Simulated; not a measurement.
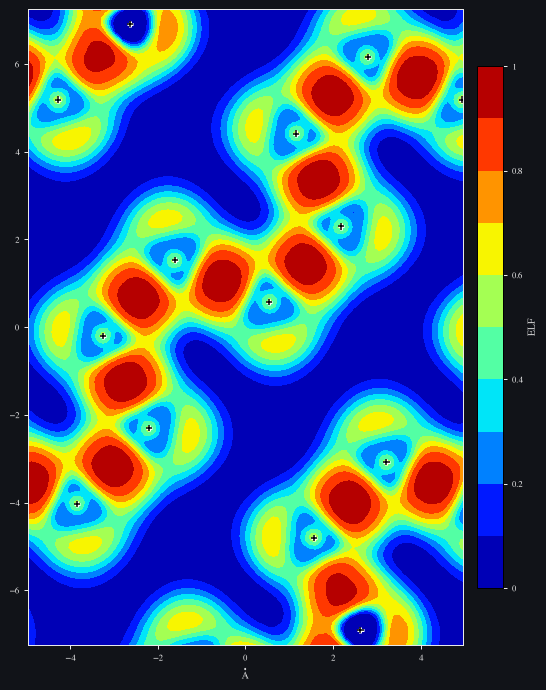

The ELF on a plane through atoms (crosses mark nuclei in the plane).

All numbers below come from an electronic-structure code, DFT PBE, scalar-relativistic, plane waves, PAW.

Candidates:
A. Si₃₅P (cell charge +1, with a compensating background) (cell with a defect), a = 9.22 Å, b = 9.22 Å, c = 9.22 Å, α = 77.59°, β = 77.59°, γ = 77.59°. 
B. TaN, a = 6.02 Å, b = 6.02 Å, c = 6.02 Å, α = 98.43°, β = 98.43°, γ = 98.43°. Space group P6/mmm.
C. Ta, a = 3.32 Å, b = 3.32 Å, c = 3.32 Å, α = 90.00°, β = 90.00°, γ = 90.00°. Space group Im-3m; computed without spin polarisation.

Which system is this?

Candidate A: Si₃₅P on the (101̄) plane of the calculation cell, which holds P and Si. Si–Si (2.37 Å): the ELF peaks at about 0.95 between the atoms (a covalent bond). Si–P (2.37 Å): the ELF peaks at about 0.95 between the atoms (a covalent bond).

Cost: 3 timed runs behind this needed 5.8 s to 1.9 min of wall time each, on 2 to 4 threads of Intel Xeon at 2.6 GHz (Ice Lake) or virtual AMD Turin (Zen 5). The hosts were shared with other jobs. The program was a development build.
